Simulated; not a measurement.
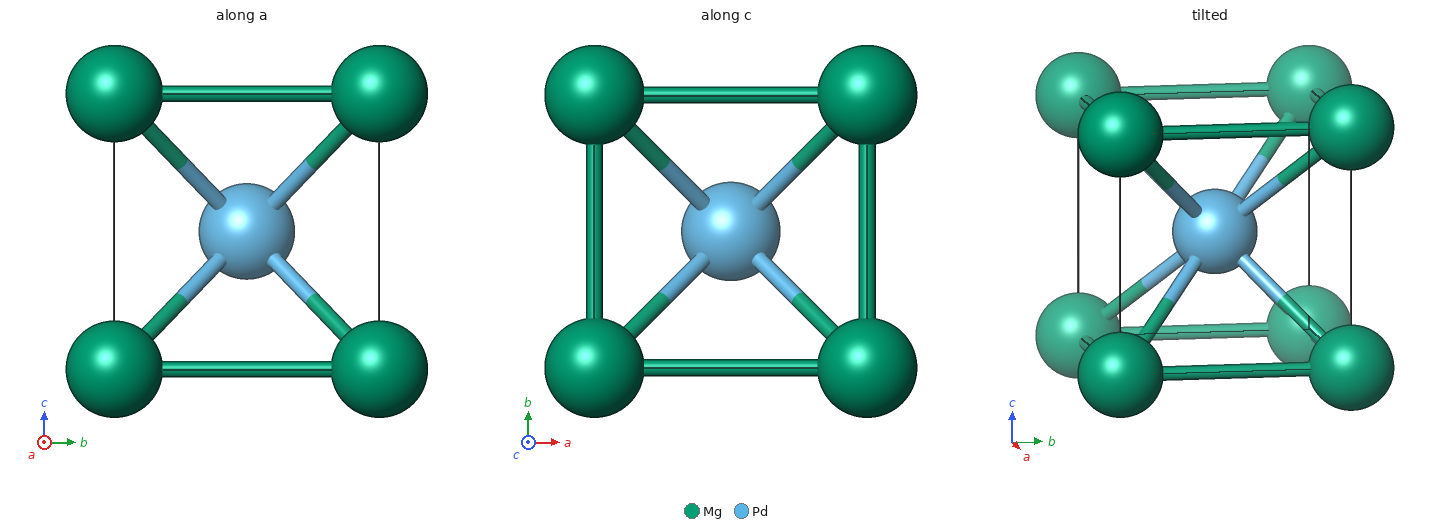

Crystal structure, ball-and-stick style, seen along the a axis, along the c axis and slightly off an axis. The wireframe shows the conventional unit cell.

The lattice constants are a = 3.19 Å, b = 3.19 Å, c = 3.31 Å, α = 90.00°, β = 90.00°, γ = 90.00°.

Question: Which compound is drawn?

Answer: MgPd. The cell holds 1 Mg, 1 Pd, counting shared atoms by their share.

Question: Name the space group.

Answer: P4/mmm (No. 123), with Mg on 1a and Pd on 1d.

The structure comes from a structure listed in the Materials Project. The cell was then strained or its atoms displaced on purpose. It went into a calculation with the program.

Run time: the PBE single point behind this (2 atoms in its input) took 8.4 s (wall time) on one thread (processor not recorded). The program was a development build.
